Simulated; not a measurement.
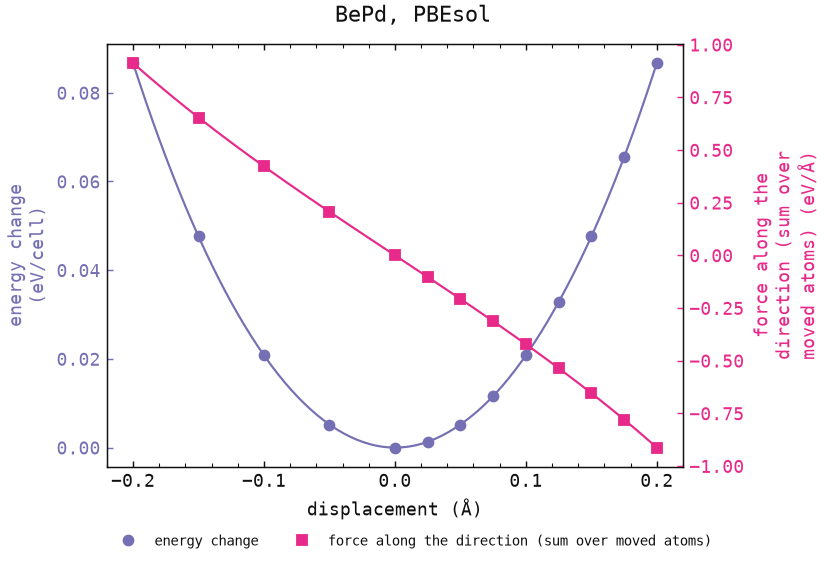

The plot gives the computed energy change and force along the direction (sum over moved atoms) against displacement for BePd, space group Pm-3m (No. 221).

Cell as given: a = 2.813 Å, b = 2.813 Å, c = 2.813 Å, α = 90.00°, β = 90.00°, γ = 90.00°; 2 atoms.

Method: all atoms of one element of a crystal moved along a line, all else fixed, by plane-wave density functional theory with PAW datasets, free energies less that of the undisturbed cell; scalar-relativistic. Level: PBEsol, no spin polarisation.

- wave cutoff: 420 eV
- k mesh: 16×16×16
- occupations: Gaussian
- smearing width: 0.15 eV
- k shift: (0, 0, 0) (mesh steps)
- start: as given
- moved element: Pd
- direction: (−0.5774, −0.5774, −0.5774) (Cartesian unit vector)

The points at displacement −0.15, −0.05, 0.1 and 0.2 follow from computed ones by symmetry.

Give the values behind the plot as a table.

```
displacement (Å)  energy change (eV/cell)  force along the direction (sum over moved atoms) (eV/Å)
          -0.200                   0.0867                                                     0.91
          -0.150                   0.0476                                                     0.65
          -0.100                   0.0208                                                     0.42
          -0.050                   0.0052                                                     0.21
           0.000                   0.0000                                                     0.00
           0.025                   0.0013                                                    -0.10
           0.050                   0.0052                                                    -0.21
           0.075                   0.0116                                                    -0.31
           0.100                   0.0208                                                    -0.42
           0.125                   0.0328                                                    -0.54
           0.150                   0.0476                                                    -0.65
           0.175                   0.0655                                                    -0.78
           0.200                   0.0867                                                    -0.91
```

Caveats: reference crystal is not relaxed.

Time and hardware: 9 of the runs behind this (PBEsol single point; inputs of 2 atoms) took 2.8 to 13 s of wall time each (median 9 s), on one thread of Arm Neoverse V2. Launch command: `dft run input.yaml --threads 1 --pin off --max-ram 2560MiB --backend cpu --events-out ev --progress --plain --runs-dir out`. The hosts were shared with other jobs. The program was a development build.
